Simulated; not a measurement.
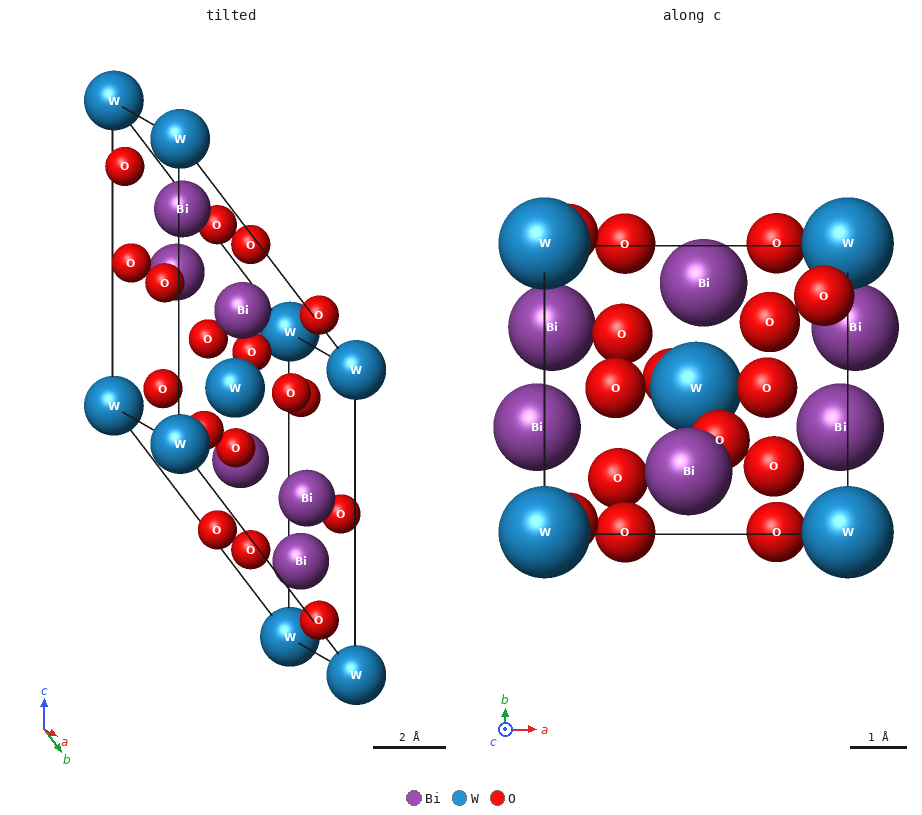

Structure drawing (spheres-only), viewed slightly off an axis and along the c axis. The frame is the simulation cell; atoms at its boundary are shown with their periodic copies. Some atoms of the next cells are drawn as well.

This input was run:
```yaml
crystal:
  lattice:
    - [5.4957584654, 0.0, 0.0]
    - [0.0, 8.2804161934, 2.759050937]
    - [0.0, -8.2804161934, 2.759050937]
  atoms:
    - { symbol: Bi, position: [0.0246628377, 0.7179205012, 0.3714013248] }
    - { symbol: Bi, position: [0.9753371623, 0.3714013248, 0.7179205012] }
    - { symbol: Bi, position: [0.4753371623, 0.2179205012, 0.8714013248] }
    - { symbol: Bi, position: [0.5246628377, 0.8714013248, 0.2179205012] }
    - { symbol: W, position: [0.5, 0.5076977283, 0.5076977283] }
    - { symbol: W, position: [0.0, 0.0076977283, 0.0076977283] }
    - { symbol: O, position: [0.4225896842, 0.5406800429, 0.3265069751] }
    - { symbol: O, position: [0.5774103158, 0.3265069751, 0.5406800429] }
    - { symbol: O, position: [0.0774103158, 0.0406800429, 0.8265069751] }
    - { symbol: O, position: [0.9225896842, 0.8265069751, 0.0406800429] }
    - { symbol: O, position: [0.2433964322, 0.1945428733, 0.2355778554] }
    - { symbol: O, position: [0.7566035678, 0.2355778554, 0.1945428733] }
    - { symbol: O, position: [0.7659436796, 0.0084608796, 0.5072118293] }
    - { symbol: O, position: [0.2340563204, 0.5072118293, 0.0084608796] }
    - { symbol: O, position: [0.7340563204, 0.5084608796, 0.0072118293] }
    - { symbol: O, position: [0.2659436796, 0.0072118293, 0.5084608796] }
    - { symbol: O, position: [0.7433964322, 0.7355778554, 0.6945428733] }
    - { symbol: O, position: [0.2566035678, 0.6945428733, 0.7355778554] }
kpoints:
  mp_grid: { grid: [4, 4, 4] }
  band_path:
    path:
      - [0.0, 0.0, 0.0]
      - [0.0, 0.5, -0.5]
      - [0.0, 0.2777558872, -0.7222441128]
      - [0.0, -0.2777558872, -0.2777558872]
      - [-0.5, 0.0, 0.0]
      - [-0.5, -0.2777558872, -0.2777558872]
      - [-0.5, 0.2777558872, -0.7222441128]
      - [-0.5, 0.5, -0.5]
      - [0.0, 0.0, -0.5]
      - [-0.0625, -0.5, -0.5]
      - [-0.05, 0.5, -0.5]
    npoints: 1
hamiltonian:
  xc: hse06
scf:
  occupations: { method: fixed }
  n_extra_bands: 8
output:
  forces: true
  stress: true
  eigenvalues: true
```

Calculation details: DFT, HSE06, plane waves, PAW; plane-wave cutoff 420 eV, the zone sampled with 4×4×4 points, no spin polarisation.

What is the band gap, if any?

An insulator at this level, with a gap of 3.32 eV, direct.

What is the computed pressure?

The computed pressure is -1.7 GPa (stretched: it would shrink).

The starting point was a structure listed in the Materials Project. Earlier steps of the study may have refined or changed the cell and positions. The program was used for an electronic-structure calculation on it.

The HSE06 single point behind this (18 atoms in its input) needed 3 min (wall time) on one NVIDIA H100 GPU, with 4 threads of AMD EPYC 7R13 (Zen 3). The host was shared, and the program was a development build.
